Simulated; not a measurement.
Start from this file.

```cif
data_structure
_symmetry_space_group_name_H-M 'P 1'
_symmetry_Int_Tables_number 1
_cell_length_a 2.8931
_cell_length_b 2.8931
_cell_length_c 2.8931
_cell_angle_alpha 90.000
_cell_angle_beta 90.000
_cell_angle_gamma 90.000
_cell_volume 24.21
loop_
_atom_site_label
_atom_site_type_symbol
_atom_site_fract_x
_atom_site_fract_y
_atom_site_fract_z
_atom_site_occupancy
Al1 Al 0.00000 0.00000 0.00000 1
Ni1 Ni 0.50000 0.50000 0.50000 1
```

**What does this file describe?**

The solid is AlNi. The lattice is primitive cubic and the space group Pm-3m (No. 221). The structure type is caesium chloride (CsCl, B2) type. The cell comprises 1 formula unit: 1 Al, 1 Ni. The coordination shell of Al holds eight Ni in a cubic arrangement at 2.51 Å. Ni sits among eight Al in a cubic arrangement at 2.51 Å. The bonds build a three-dimensional framework.

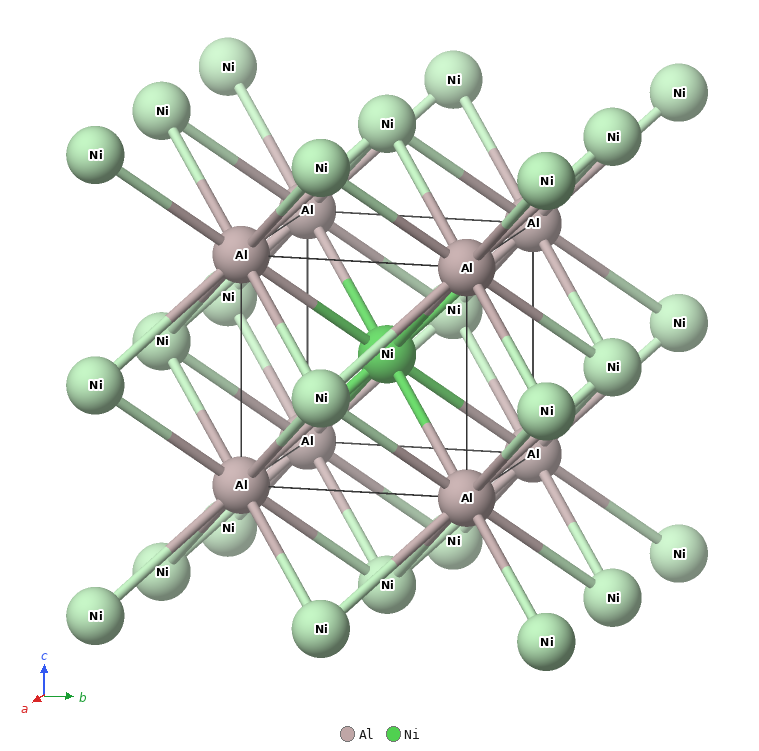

The figure gives a ball-and-stick picture of the atoms, viewed slightly off an axis. Thin lines show the conventional unit cell, with boundary atoms drawn in all their periodic places. Bonds that leave the box are completed with the atoms at their other ends, in fainter colours.

The structure was taken from a structure based on an entry of the Crystallography Open Database. Earlier steps of the study may have refined or changed the cell and positions. A calculation with the program used it as input.

A run of the PBE single point behind this (2 atoms in its input) took 0.37 s of wall time on 4 threads of Intel Xeon 6975P-C (Granite Rapids), with a peak memory of 0.37 GiB. The command was `dft run input.yaml --threads 4 --pin off --max-ram 12288MiB --backend cpu --events-out ev --progress --plain --runs-dir out`. The host was shared, so the time is rough. The program was a development build.
